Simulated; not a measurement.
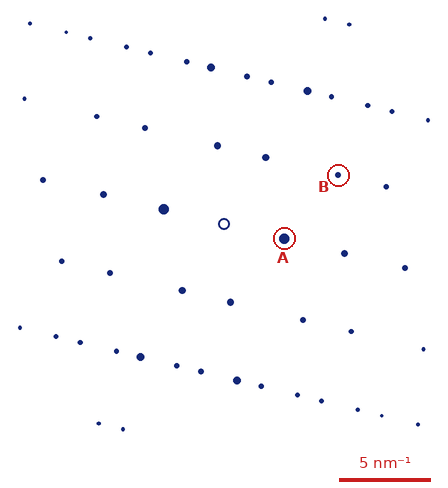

Simulated selected-area electron diffraction pattern (80 kV, kinematic approximation, thin crystal, B = 0.5 Å² for all atoms). Two individuals of a reflection twin are superposed (a geometric construction: whether this twin forms is not tested). Crystal: Sb₂Pt, space group Pa-3 (No. 205), a = 6.51 Å, zone axis [221]. Structure: the geometry relaxed with the program, DFT, PAW plane waves, r2scan.

In the first individual spot A is -1 0 2 and spot B is 0 -2 4.

Q: On which plane is the crystal twinned?

A: (10-2). The spot positions of the combined pattern are mirror-symmetric about the row through 1 0 -2 (d = 2.910 Å), which both individuals share, while a single individual has only symmetry 2 without that mirror line. Friedel's law adds the mirror line at right angles, so a twin on (4-52) would give the same picture; the more widely spaced plane was used.

Q: Which other reflections coincide?

A: Within the frame only the reflections of the common row coincide.

The run behind this (12 atoms in its input) needed 5.7 min (wall time) on 2 threads of Arm Neoverse N1, with a peak memory of 1.4 GiB. The host was shared, so the time is rough. The program was a development build.
